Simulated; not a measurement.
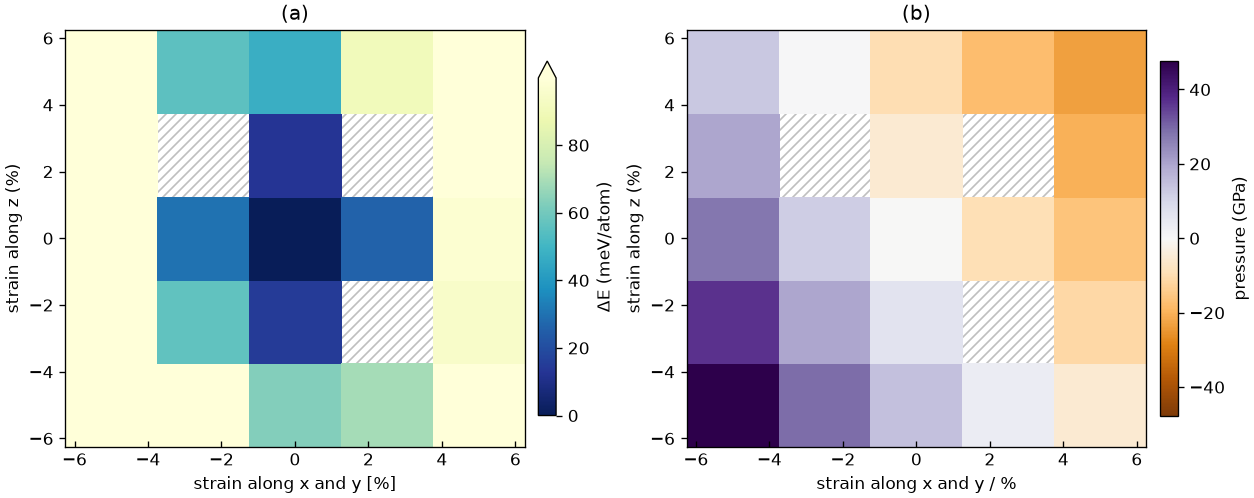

Si2Mo (I4/mmm, No. 139; 3 atoms in the cell). 
- The cell is strained homogeneously, by one strain along x and y and another along z, with fractional coordinates fixed (x along [1 0 0], z along [0 0 1] of the conventional cell).
- Coordinates scanned: (1) strain along x and y; (2) strain along z.
- The grid has 5 × 5 points. At 3 points there is no value.
- Points are written as (first, second).
- Energies: meV/atom, counted from the lowest grid point.
- All numbers below come from an electronic-structure code, DFT PBEsol, scalar-relativistic, plane waves, PAW. Settings: cutoff 420 eV, k-mesh 20×20×20, gaussian smearing 0.15 eV, no spin polarisation.

Panel (a) is the energy; panel (b) is the computed pressure, in GPa.

In the figure: one coloured cell a grid point, one colour for all values above the top of the scale, hatched blanks where no value was computed.

**How does the pressure vary over the map, and what is it at the lowest grid point?**

It runs from −23 GPa at (5.0 %, 5.0 %) to 48 GPa at (−5.0 %, −5.0 %). At the lowest grid point, (0.0 %, 0.0 %), it is 0 GPa.
